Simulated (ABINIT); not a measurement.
System: SnSeS, space group P3m1 (No. 156), 3 atoms in the cell.

```cif
data_structure
_symmetry_space_group_name_H-M 'P 1'
_symmetry_Int_Tables_number 1
_cell_length_a 3.7602
_cell_length_b 3.7602
_cell_length_c 6.3640
_cell_angle_alpha 90.000
_cell_angle_beta 90.000
_cell_angle_gamma 120.000
_cell_volume 77.93
loop_
_atom_site_label
_atom_site_type_symbol
_atom_site_fract_x
_atom_site_fract_y
_atom_site_fract_z
_atom_site_occupancy
Sn1 Sn 0.33333 0.66667 0.00765 1
Se1 Se 0.00000 0.00000 0.75771 1
S1 S 0.66667 0.33333 0.23464 1
```

Computed with ABINIT: LDA, JTH PAW LDA v2.0, no spin polarisation, no spin-orbit coupling, 8×8×4 k mesh, 599 eV cutoff.

What does the calculation give for the electronic structure? The path is Γ–M–K–Γ–A–L–H–A.

A semiconductor. The gap along this path is 0.84 eV and indirect, from the valence-band top at A to the conduction-band bottom at L; the smallest direct gap is 1.17 eV, at Γ. At Γ the top valence band lies only 0.05 eV lower. Two bands meet at the valence-band top at A: it is doubly degenerate (spin aside). The top valence band spans 1.2 eV and the lowest conduction band 1.6 eV. The direct gaps are 1.36 eV at L, 2.81 eV at K and 2.79 eV at H.

Spin-orbit coupling is left out, which matters for Sn and Se. LDA, GGA and most meta-GGA functionals understate gaps. The cell comes from a database of computed structures, and whether it is the stable form of this composition wasn't checked.

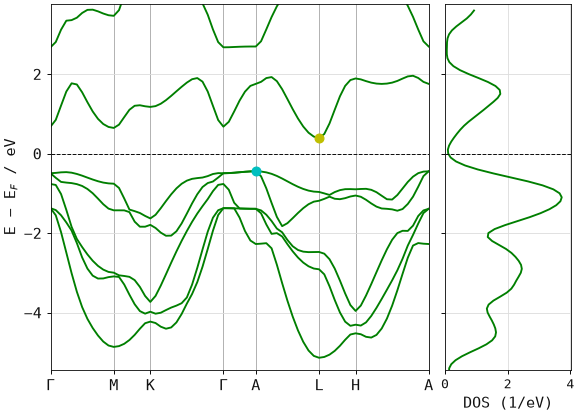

Band structure and density of states. Energies are counted from the Fermi level. The path runs straight from each named point to the next. The DOS curve is built from the levels of the k mesh with Gaussians 0.55 eV wide, which also blur the band edges; ripples of that width can come from the mesh.

A run of the LDA band structure behind this (3 atoms in its input) took 99 s on one thread of AMD EPYC 7R13 (Zen 3). Launch command: `abinit run.abi > log 2>&1`. The host was shared, so the time is rough.
